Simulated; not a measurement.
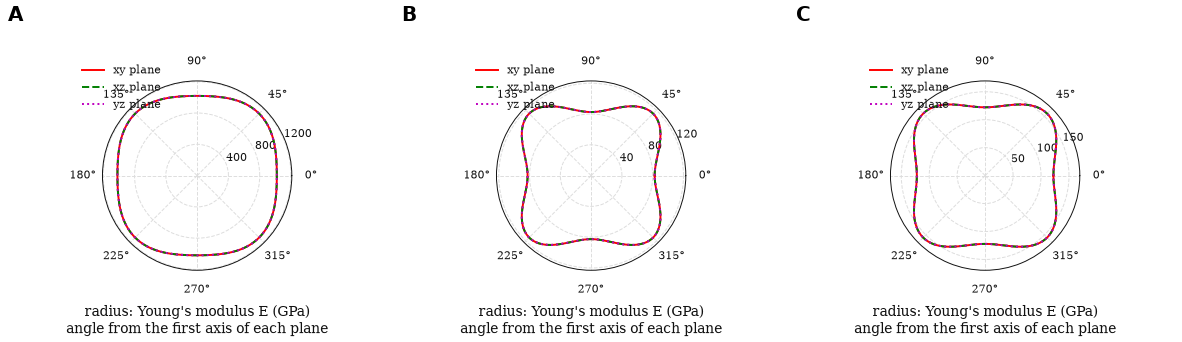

Each panel shows the Young's modulus as a function of direction in the xy, xz and yz planes for one of these solids: C, Fd-3m (No. 227), 5.7 Å³/atom; GaAs, F-43m (No. 216), 22.6 Å³/atom; Si, Fd-3m (No. 227), 20.2 Å³/atom.

Method: plane-wave DFT, no spin polarisation; elastic constants in Voigt order on the axes of the given cell. Level: LDA.

**Which panel belongs to which solid?**

A is C (E along x, y, z: 1020, 1020, 1020 GPa); B is GaAs (E along x, y, z: 82.6, 82.6, 82.6 GPa); C is Si (E along x, y, z: 122, 122, 122 GPa).

For C, limits of the calculation: cell stressed by over 3 GPa; pulay correction over one gpa.

Timing: 3 timed runs behind this (LDA elastic-constant) took 4.7 to 11 s of wall time each, on 2 threads of Intel Xeon Platinum 8581C (Emerald Rapids) or Intel Xeon at 2.7 GHz. Shared hosts; development build.
